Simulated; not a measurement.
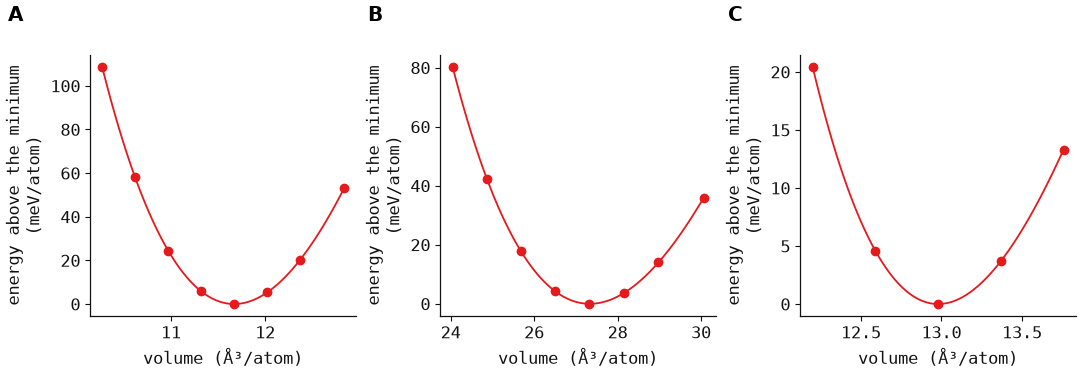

Each panel shows the energy above the minimum against volume for one of these solids: BP, F-43m (No. 216); BaTiO₃, P4mm (No. 99); Sn, I4/mmm (No. 139).

Method: third-order Birch-Murnaghan fit to density functional energies at scaled volumes of the given relaxed cell, shape and atoms relaxed at each volume; energies count from the fitted minimum; plane waves with PAW datasets, Γ-centred k mesh. Level: r2SCAN, no spin polarisation.

Match the panels to the solids.

Answer. A is BP (energy above the minimum from 0.0 meV/atom to 108.6 meV/atom, V0 11.67 Å³/atom, B0 169 GPa); B is Sn (energy above the minimum from −0.1 meV/atom to 80.2 meV/atom, V0 27.33 Å³/atom, B0 50.8 GPa); C is BaTiO₃ (energy above the minimum from 0.0 meV/atom to 20.4 meV/atom, V0 12.98 Å³/atom, B0 113 GPa).

For BaTiO₃, limits of the calculation: pressure derivative unusual.

Run times: 20 of the runs behind this took 1.7 s to 1.9 min of wall time each (median 19 s), on 1 to 2 threads of various AMD EPYC and Intel Xeon processors. The hosts were shared, so the times are rough. The program was a development build.
